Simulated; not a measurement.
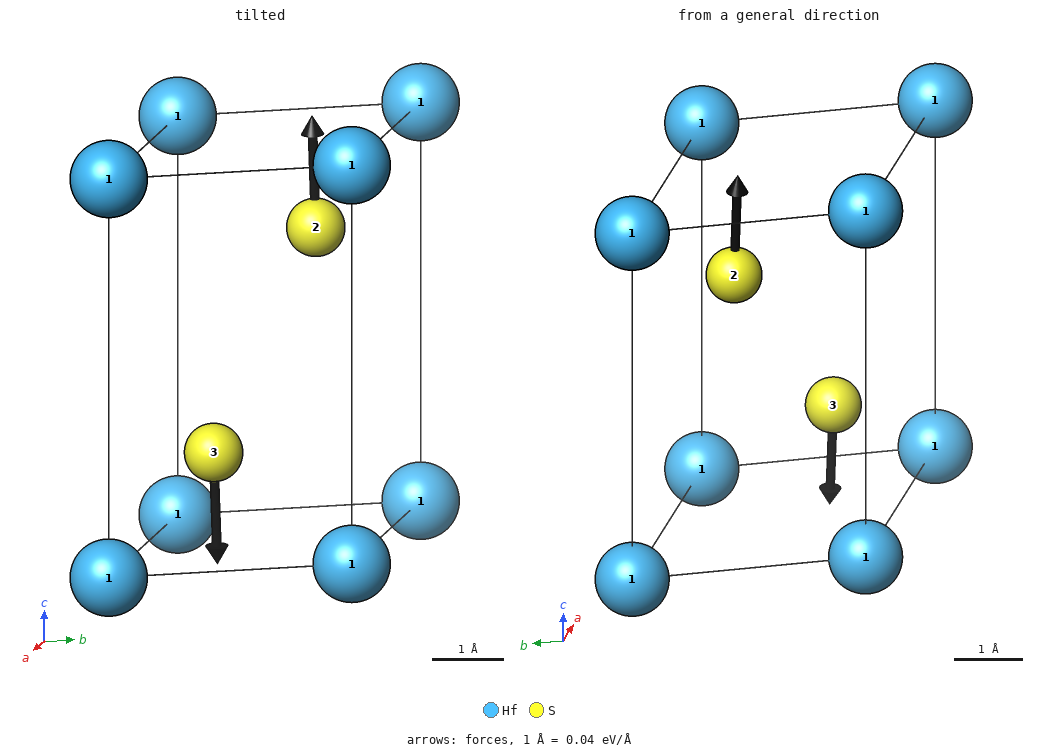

View slightly off an axis and from a general direction, drawn as a spheres-only model. One cell (the run's own, in a reduced setting) is framed, with atoms on its boundary repeated. The arrows are the computed forces on the atoms.

System: HfS2. All computed values are from DFT, HSE06, plane waves, PAW. Settings: E_cut = 420 eV, k-points about 0.35 Å⁻¹ apart, no spin polarisation.

Would an optimiser stop at this geometry?

No. The atoms still feel forces of up to about 0.051 eV/Å, above a usual threshold of 0.01 to 0.03 eV/Å.

Find the atom with the largest force.

S2 and S3, about 0.051 eV/Å.

The model was built from a structure listed in the Materials Project. The cell was then strained or its atoms displaced on purpose. It went into a calculation with the program.

The HSE06 single point behind this (3 atoms in its input) took 59 s of wall time on 4 threads of Arm Neoverse V1, with a peak memory of 1.9 GiB. The host was shared, so the time is rough. The program was a development build.
